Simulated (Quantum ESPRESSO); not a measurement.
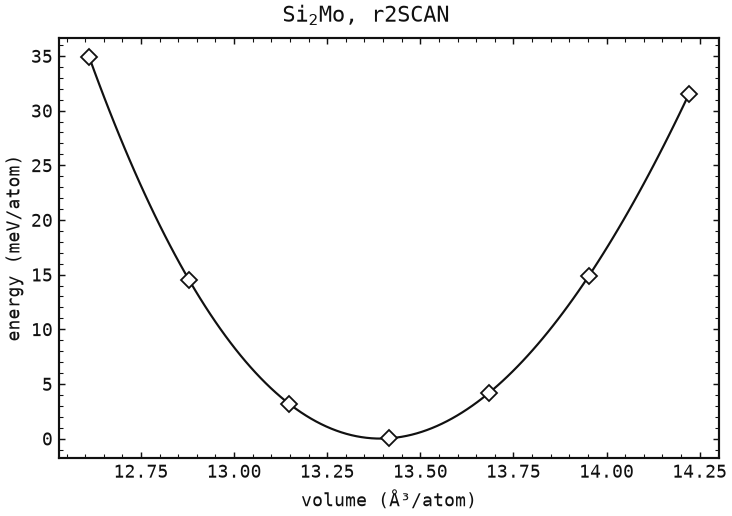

The picture above shows the energy against volume for Si₂Mo, space group I4/mmm (No. 139).

Structure:
```cif
data_structure
_symmetry_space_group_name_H-M 'P 1'
_symmetry_Int_Tables_number 1
_cell_length_a 4.5353
_cell_length_b 4.5353
_cell_length_c 4.5353
_cell_angle_alpha 138.684
_cell_angle_beta 138.684
_cell_angle_gamma 59.857
_cell_volume 40.25
loop_
_atom_site_label
_atom_site_type_symbol
_atom_site_fract_x
_atom_site_fract_y
_atom_site_fract_z
_atom_site_occupancy
Mo1 Mo 0.00000 0.00000 0.00000 1
Si1 Si 0.66700 0.66700 0.00000 1
Si2 Si 0.33300 0.33300 0.00000 1
```

Computed with Quantum ESPRESSO 7.5: plane-wave DFT, no spin polarisation; energies at scaled volumes of the given cell, shape and fractions fixed, counted from the fit's minimum, third-order Birch-Murnaghan fit. Level: r2SCAN.

- k mesh: 6×6×6
- occupations: Fermi–Dirac
- smearing width: 0.05 eV
- potentials: SG15 PBE 1.2
- wave cutoff: 952.4 eV
- density cutoff: 3810 eV

This calculation gives: equilibrium volume 13.39 Å³/atom and bulk modulus 220 GPa.

Now Si is replaced by Ge on all its sites, which gives Ge₂Mo in the same structure. The second calculation uses k mesh 4×4×4. How do these quantities change?

The equilibrium volume rises from 13.39 to 14.83 Å³/atom (+11 %) and the bulk modulus falls from 220 to 185 GPa (−16 %).

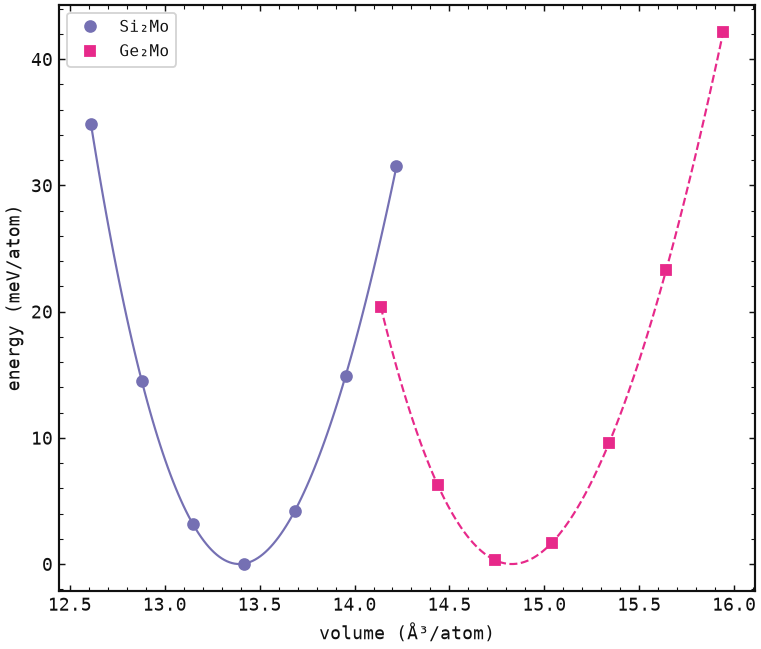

The two results together.

For both, limits of the calculation: coarse k mesh; potentials made for another functional; the atomic fractions, and in a volume scan the shape, are frozen while scaling, which makes layered, chain and framework solids too stiff.

V0 and the bulk modulus come from third-order Birch–Murnaghan fits.

Wall time of the runs with 3 atoms in the input: r2SCAN single point (6 runs), 3 to 3.8 min each; r2SCAN equation of state (2 runs), 23 to 25 min each. They ran on 2 MPI ranks of Arm Neoverse V2. Launch command: `OMP_NUM_THREADS=1 mpirun -n 2 pw.x -nk 2 -in pw.in > pw.out`. This isn't a like-for-like benchmark. The hosts were shared with other jobs.
